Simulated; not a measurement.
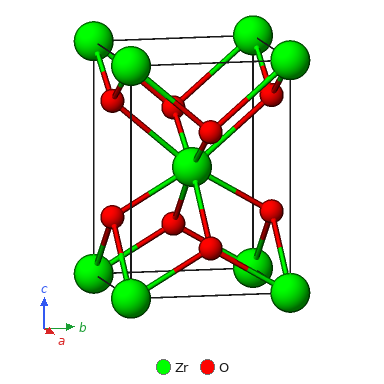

System: ZrO₂, space group P4_2/nmc (No. 137). The picture shows the conventional cell.

Structure:
```xyz
6
Lattice="3.5961 0.0000 0.0000 0.0000 3.5961 0.0000 0.0000 0.0000 5.1770" Properties=species:S:1:pos:R:3 pbc="T T T"
Zr    0.0000    0.0000    0.0000
Zr    1.7980    1.7980    2.5885
O     0.0000    1.7980    1.0509
O     0.0000    1.7980    3.6394
O     1.7980    0.0000    1.5376
O     1.7980    0.0000    4.1261
```

Calculation: periodic Kohn-Sham DFT of a crystal at fixed atoms, scaled to the stated factor times the given cell; pressure positive in compression. Level: PBEsol.

```json
{"setting": "method", "value": "all-electron PAW"}
{"setting": "relativity", "value": "scalar"}
{"setting": "k mesh", "value": "6×6×4"}
{"setting": "occupations", "value": "Fermi–Dirac"}
{"setting": "smearing width", "value": "0.01 eV"}
{"setting": "nucleus", "value": "Gaussian"}
```

V(given) is 11.16 Å³/atom.

Describe the result: the pressure and largest field gradient Vzz against V/V(given). The V/V(given) takes the values 0.94, 0.98, 1.00, 1.01, 1.04.

The pressure falls from 14.8 GPa at V/V(given) 0.94 to −10.6 GPa at 1.04, and changes sign near 0.99. The largest field gradient Vzz falls from 5.123 1e21 V/m² at V/V(given) 0.94 to 4.646 1e21 V/m² at 1.04. The volume at zero pressure from a fit of the pressures is 11.1 Å³/atom. The bulk modulus from that fit is 248 GPa.

```
V/V(given)  pressure (GPa)  largest field gradient Vzz (1e21 V/m²)
      0.94            14.8                                   5.123
      0.98             3.0                                   4.923
      1.00            -2.0                                   4.827
      1.01            -4.3                                   4.781
      1.04           -10.6                                   4.646
```

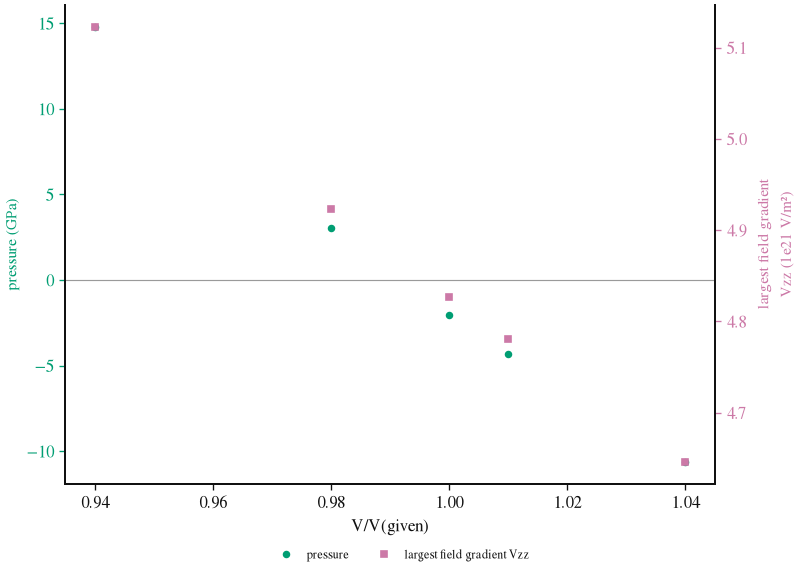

Limits of the calculation: the atomic fractions, and in a volume scan the shape, are frozen while scaling, which makes layered, chain and framework solids too stiff.

Time and hardware: 5 timed runs behind this (inputs of 6 atoms) took 5.7 to 14 s of wall time each (median 6 s), on 2 threads of Intel Xeon Platinum 8488C (Sapphire Rapids). Launch command: `dft run input.yaml --threads 2 --pin off --max-ram 8192MiB --backend cpu --events-out ev --progress --plain --runs-dir out`. The hosts were shared, so the times are rough. The program was a development build.
